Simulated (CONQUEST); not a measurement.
## A series of single points on Ga$_{2}$Cu

System: Ga$_{2}$Cu (P4/mmm, 3 atoms in the cell).
Method: Kohn-Sham DFT of a periodic cell, PBE, PseudoDojo NC PBE, no spin polarisation (CONQUEST 1.3).

The 7 runs differ only in the geometry, by an even scaling of the cell at fixed fractional positions. The structure derives from an entry of the Crystallography Open Database.

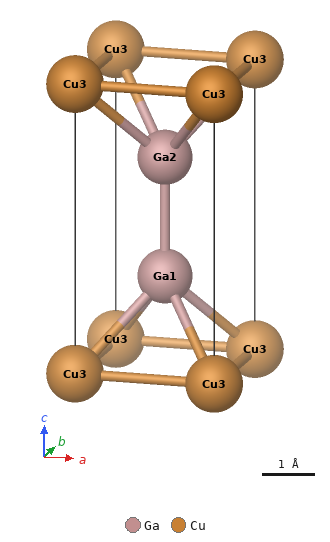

Figure 1. The structure of run 4 (ball-and-stick view of the cell of the calculation, seen slightly off an axis; atoms are numbered from 1 in the order of the input).

**Input of run 4**
```
IO.Title Ga2Cu
IO.Coordinates coords.dat
IO.FractionalAtomicCoords T
IO.Iprint 2
IO.Iprint_init 1
General.NumberOfSpecies 2
General.PseudopotentialType hamann
AtomMove.TypeOfRun static
AtomMove.FullStress T
Grid.PointsAlongX 32
Grid.PointsAlongY 32
Grid.PointsAlongZ 64
DM.SolutionMethod diagon
Diag.MPMesh T
Diag.GammaCentred T
Diag.MPMeshX 9
Diag.MPMeshY 9
Diag.MPMeshZ 5
Diag.kT 0.00183747
minE.SCTolerance 1e-6
SC.MaxIters 100
IO.AtomChargeOutput T
%block ChemicalSpeciesLabel
1 69.720 Ga
2 63.550 Cu
%endblock
```

Command:
```bash
OMP_NUM_THREADS=1 Conquest
```

Lattice vectors (Å) and fractional positions of run 4:
```
   2.830000    0.000000    0.000000
   0.000000    2.830000    0.000000
   0.000000    0.000000    5.839000
Ga  0.500000  0.500000  0.295000
Ga  0.500000  0.500000  0.705000
Cu  0.000000  0.000000  0.000000
```

Run 6 has the same physical settings and fractional positions; its lattice vectors (Å) are:
```
   2.867241    0.000000    0.000000
   0.000000    2.867241    0.000000
   0.000000    0.000000    5.915838
```

**Results, with one run withheld**

| run | volume per atom (Å³) | free energy per atom, from the lowest run given (meV) | pressure (GPa) |
| --- | --- | --- | --- |
| 1 | 14.653 | 38.05 | 9.33 |
| 2 | 14.964 | 22.22 | 6.98 |
| 3 | 15.276 | 11.18 | 4.74 |
| 4 | 15.588 | 3.58 | 3.16 |
| 5 | 15.900 | 0.00 | 0.96 |
| 6 | 16.212 | ? | ? |
| 7 | 16.523 | 1.30 | −1.94 |

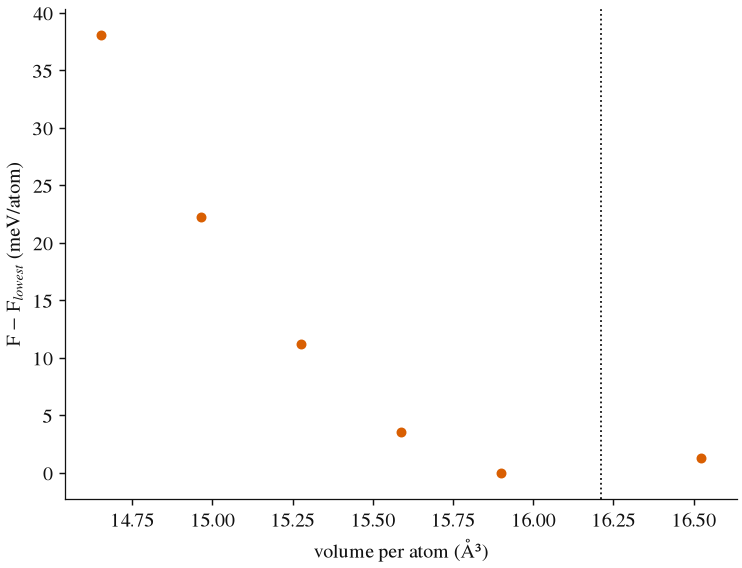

Figure 2. Free energy per atom of the runs given; the dotted line marks run 6.

What should run 6 give?

A cubic polynomial in V^(−2/3) (the Birch–Murnaghan form), fitted to the 6 runs given, misses them by at most 0.16 meV per atom. With x = V^(−2/3) − 0.16111 Å⁻², it reads F = 6.1846 + 3183.5 x + 3.68e+05 x² + 1.6365e+06 x³ (meV per atom). At run 6 it gives −0.74 meV per atom, and the run itself gives −0.66. The slope of the fit gives a pressure −dF/dV of −0.38 GPa there, and the run prints −0.24 GPa. The two needn't agree exactly: the fit is approximate, and the printed stress carries an error of its own. The fit has its minimum at 16.129 Å³ per atom, where V d²F/dV² gives 75 GPa. Cell shape and fractional positions are held, so this is the stiffness under even scaling; the relaxed bulk modulus wasn't computed.

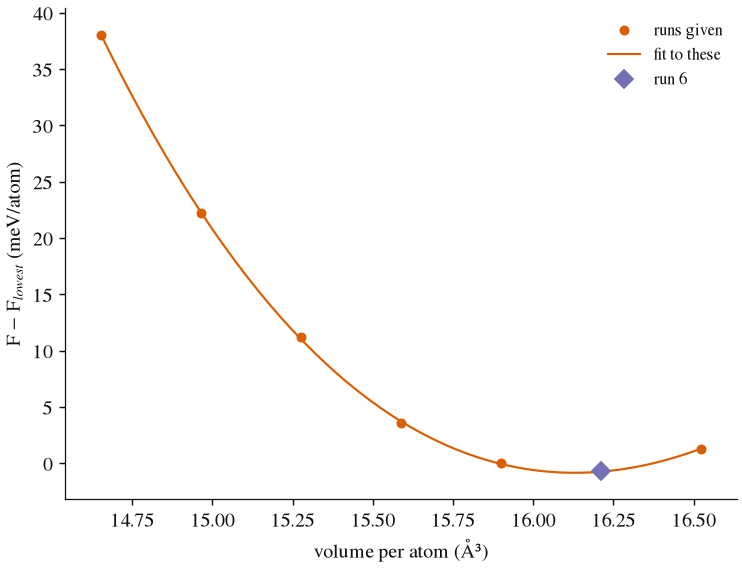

Figure 3. The fit and the withheld run.

**Some lines of the output (run 6)**
```
[...]
          DFT Total Energy                 :      -342.518137112195859 Ha
          Free Energy (E-TS)               :      -342.529123149552049 Ha
          DFT Total Energy                 :      -342.525375502672830 Ha
          Free Energy (E-TS)               :      -342.528602967454844 Ha
          DFT Total Energy                 :      -342.527596424132184 Ha
          Free Energy (E-TS)               :      -342.528456055641527 Ha
          DFT Total Energy                 :      -342.528110557478442 Ha
          Free Energy (E-TS)               :      -342.528432854773939 Ha
          DFT Total Energy                 :      -342.528199216548558 Ha
          Free Energy (E-TS)               :      -342.528433241652010 Ha
          DFT Total Energy                 :      -342.528199612380888 Ha
      | Free Energy as E-TS      =      -342.528433241652010 Ha
      |* DFT total energy        =      -342.528199612380888 Ha
    force: Average pressure:     -0.23537159 GPa
```

Notes: With a small basis of atomic orbitals these values can differ much from converged plane-wave results.

Time and hardware: 7 timed runs behind this (PBE equation of state) took 2.1 to 2.5 min of wall time each (median 2.3 min), on one thread of Intel Xeon at 2.8 GHz (Skylake/Cascade Lake). The hosts were shared with other jobs, which can slow a run.
